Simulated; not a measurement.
# ZnSe: what the fields show

Input file:

```
crystal:
  lattice:
    - [2.8338, -2.8338, 0.0]
    - [2.8338, 0.0, -2.8338]
    - [10.86308892, 3.06985554, 3.06985554]
  atoms:
    - { symbol: Zn, position: [0.55204861, 0.55204861, 0.1250333333] }
    - { symbol: Zn, position: [-0.72575139, -0.72575139, 0.7917] }
    - { symbol: Zn, position: [-0.08685139, -0.08685139, 0.4583666667] }
    - { symbol: Se, position: [-0.13547639, -0.13547639, 0.8750333333] }
    - { symbol: Se, position: [0.50342361, 0.50342361, 0.5417] }
    - { symbol: Se, position: [0.14232361, 0.14232361, 0.2083666667] }
basis:
  ecutwfc: 500
kpoints:
  mp_grid: { grid: [8, 8, 3] }
hamiltonian:
  xc: r2scan
scf:
  occupations: { method: gaussian, width: 0.05 }
output:
  forces: true
  stress: true
  eigenvalues: true
  write_density: true
  write_potential: true
  elf: true
  volumetric_format: npy
```

Launched as:

```sh
dft run input.yaml --threads 2 --pin off --max-ram 5120MiB --backend cpu --events-out ev --progress --plain --runs-dir out
```

Below, planes, directions and counts refer to the conventional cell (a = 6.94 Å, b = 4.01 Å, c = 9.83 Å, α = 90.00°, β = 93.37°, γ = 90.00°).

Space group Cm; not relaxed (largest force 0.4 eV/Å).

The calculation used an electronic-structure code, DFT r2SCAN, scalar-relativistic, plane waves, PAW.

Core electrons are frozen (PAW), and the valence fields are smoothed inside the atomic spheres.

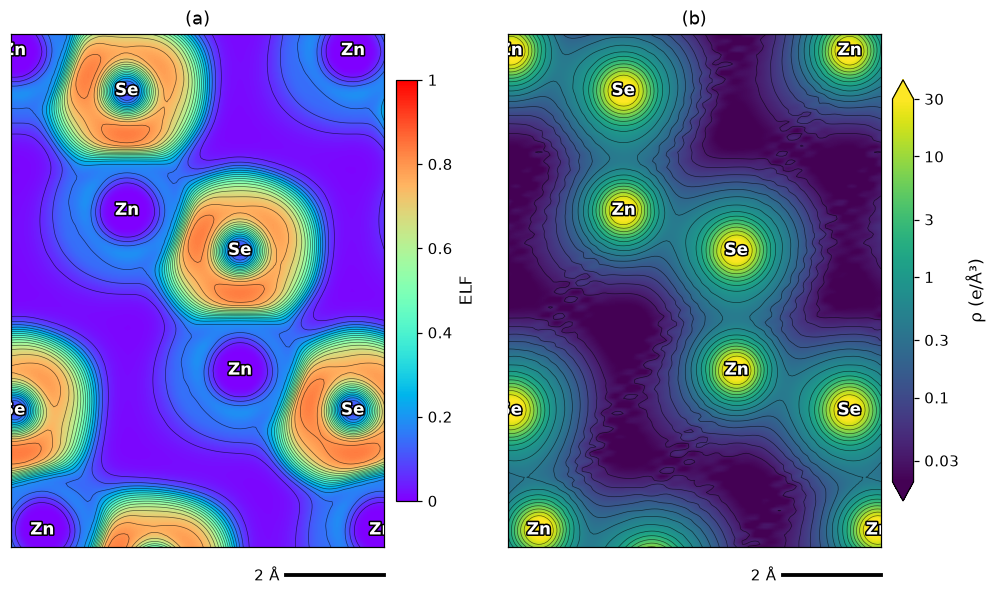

Figure 1. (a) electron localisation function; (b) valence pseudo-density on the (010) plane of the conventional cell.

Q: What do the fields say about this system?

A:
- The section cuts through Zn and Se sites.
- Zn–Se (2.45 Å): the density is about 0.47 e/Å³ at the midpoint; the ELF is about 0.65 at the midpoint.
- Zn–Se (2.52 Å): ρ at the midpoint is about 0.42 e/Å³, with its minimum of 0.37 e/Å³ about 1.1 Å from Zn; the ELF is about 0.60 at the midpoint.
- Between the atoms the lowest density in this plane is 0.004 e/Å³.

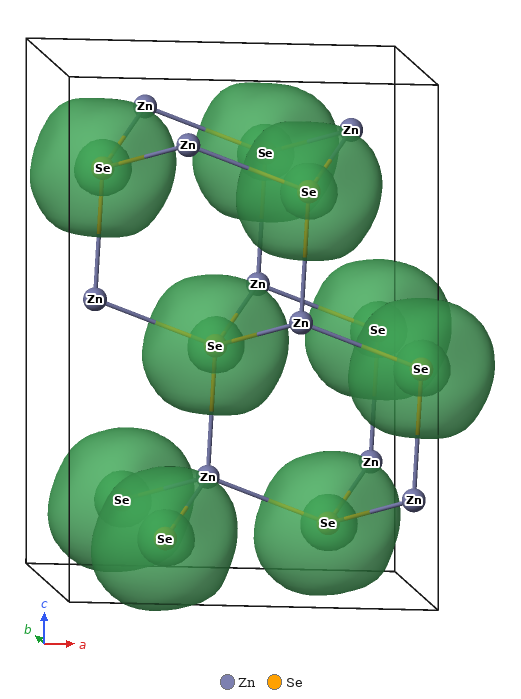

Figure 2. Isosurface of the electron localisation function at 0.6 (green), seen slightly off an axis. Core shells and regions of very low density are left out. Sticks mark near contacts.

Q: Identify the bonds, lone pairs and shells in this picture.

A: At this value the surface marks out six regions wrapped around Se (the valence shell of each), counted in one cell of 12 atoms. Any copies at cell faces, edges or corners count once.

Q: Metal or insulator at this level of theory?

A: It is gapped, with a Kohn–Sham gap of 1.7 eV on the k-point mesh (the band edges may lie off the mesh, which would make the gap smaller).

The r2SCAN single point behind this (6 atoms in its input) took 57 s of wall time on 2 threads of Intel Xeon Platinum 8259CL (Skylake/Cascade Lake), with a peak memory of 0.92 GiB. The host was shared, and the program was a development build.
